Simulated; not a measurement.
System: substitution (removed B, added Al) in BP.

Structure:
```
CELL_PARAMETERS angstrom
3.19970 0.00000 0.00000
-1.59990 2.77110 0.00000
0.00000 0.00000 5.30560
ATOMIC_POSITIONS crystal
B 0.66667 0.33333 0.50040
B 0.33333 0.66667 0.00040
P 0.66667 0.33333 0.87460
P 0.33333 0.66667 0.37460
```

Method: charge states of a point defect in a periodic supercell, each relaxed, energies over the elements' standard states with the Fermi level at the host's valence band top, point-charge and potential alignment terms added, no band filling term, levels over that top; plane waves with PAW datasets; energies extrapolated to zero smearing. Level: PBE, allowed.

host atoms in supercell 36; wave cutoff 420 eV; k mesh 2×2×2; occupations Gaussian; smearing width 0.01 eV; k shift (0.5, 0.5, 0.5) (mesh steps); start displacement 0.05 Å; defect kind substitution; removed element B; added element Al; defect place (0.6667, 0.3333, 0.5004) (fraction of the host cell vector); host gap 1.076 eV; static dielectric xx yy zz (9.03, 9.03, 9.56).

Predict the formation energy of each charge state against the Fermi level.

Of the charges run, 0 is the lowest at every Fermi level in the gap, so no transition level between them lies inside it. Of the charges run, the lowest is 0 at the valence band top, 0 at mid-gap and 0 at the conduction band bottom, 1.08 eV higher. With the Fermi level at mid-gap the formation energy is 2.1 eV against the elements' standard states.

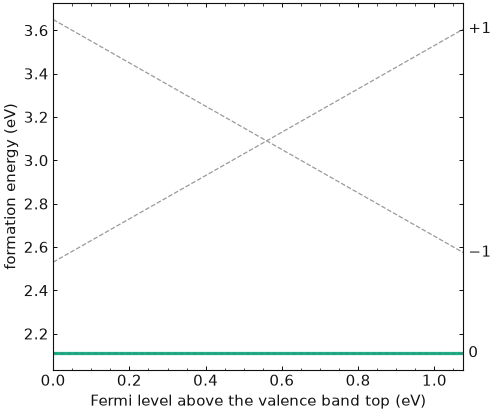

The thick line follows the lowest charge state; the axis spans the host's computed gap.

Caveats: a crossing between the sampled k points may be missed; bands overlap; charged cell in a neutralising background; coarse k mesh; fractional moment from partly filled bands; narrow smearing for a metal; random start near the defect, other minima possible; small supercell; starting moments lost.

Wall time of the runs with 36 atoms in the input: PBE single point, 3.5 s on 4 threads of Arm Neoverse V1; PBE relaxation (3 runs), 82 s to 2.8 min each on 4 threads of Arm Neoverse N1. Launch command: `dft run input.yaml --threads 4 --pin off --max-ram 10240MiB --backend cpu --events-out ev --progress --plain --runs-dir out`. This isn't a like-for-like benchmark. The machines were shared with other jobs. The program was a development build.
